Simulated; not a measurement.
System: RbSbO₂, space group C2/c (No. 15).

The given structure:
```xyz
8
Lattice="3.9983 -4.5153 -0.0053 3.9983 4.5153 -0.0053 -3.0658 0.0000 4.6783" Properties=species:S:1:pos:R:3 pbc="T T T"
Rb    1.6990   -1.2800    3.5034
Rb    3.2319    1.2800    1.1643
Sb    3.2319   -3.7102    1.1643
Sb    1.6990    3.7102    3.5034
O     4.1700    0.4253    3.6874
O    -0.7720    0.4253    3.3194
O     5.7029   -0.4253    1.3483
O     0.7609   -0.4253    0.9803
```

Computed with an electronic-structure code: Born effective charges by linear response at the zone centre, in units of the proton charge, Cartesian axes of the given cell; DFT, r2SCAN, plane waves, PAW. Level: r2SCAN, no spin polarisation.

- periodic directions: 3
- potentials: PAW
- wave cutoff: 500 eV
- k mesh: 4×4×4

What does the calculation give for the mean Born effective charge of each atom? The cases: Rb 1; Rb 2; Sb 1; Sb 2; O 1; O 2; O 3; O 4.

Sb 1 and Sb 2 share the largest size, 2.65 e, and the charges add up to 0.00 e. Sb 1 and Sb 2 are equally anisotropic; for Sb 1: its diagonal components run from 1.74 to 3.98 e.

```json
{"atom": "Rb 1", "mean Born effective charge (e)": "1.273", "Born charge xx (e)": "1.298", "Born charge zz (e)": "1.287"}
{"atom": "Rb 2", "mean Born effective charge (e)": "1.273", "Born charge xx (e)": "1.298", "Born charge zz (e)": "1.287"}
{"atom": "Sb 1", "mean Born effective charge (e)": "2.649", "Born charge xx (e)": "2.223", "Born charge zz (e)": "3.985"}
{"atom": "Sb 2", "mean Born effective charge (e)": "2.649", "Born charge xx (e)": "2.223", "Born charge zz (e)": "3.985"}
{"atom": "O 1", "mean Born effective charge (e)": "-1.961", "Born charge xx (e)": "-1.761", "Born charge zz (e)": "-2.636"}
{"atom": "O 2", "mean Born effective charge (e)": "-1.961", "Born charge xx (e)": "-1.761", "Born charge zz (e)": "-2.636"}
{"atom": "O 3", "mean Born effective charge (e)": "-1.961", "Born charge xx (e)": "-1.761", "Born charge zz (e)": "-2.636"}
{"atom": "O 4", "mean Born effective charge (e)": "-1.961", "Born charge xx (e)": "-1.761", "Born charge zz (e)": "-2.636"}
```

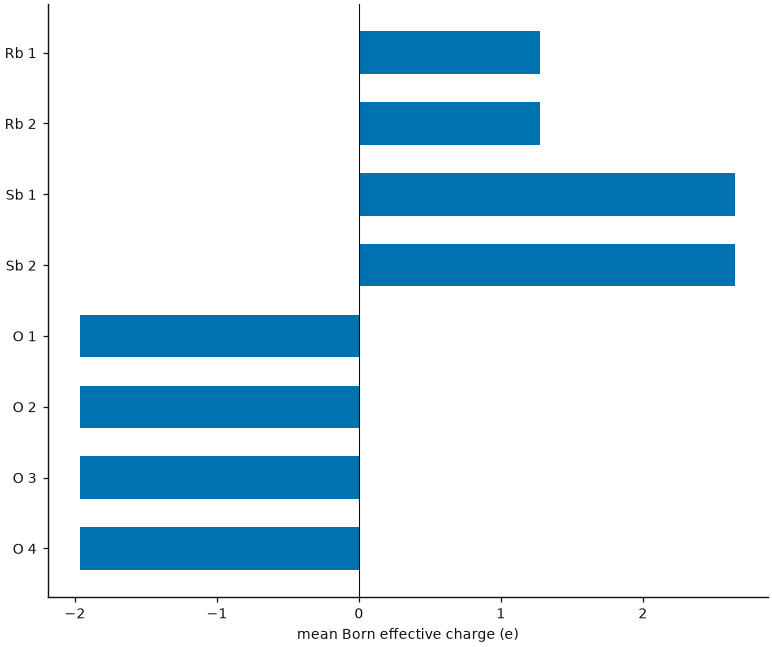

Cost: the run behind this (8 atoms in its input) took 3.3 min of wall time on 4 threads of Arm Neoverse V2, with a peak memory of 2.8 GiB. The command was `dft run input.yaml --threads 4 --pin off --max-ram 5529MiB --backend cpu --events-out ev --progress --plain --runs-dir out`. The host was shared, so the time is rough. The program was a development build.
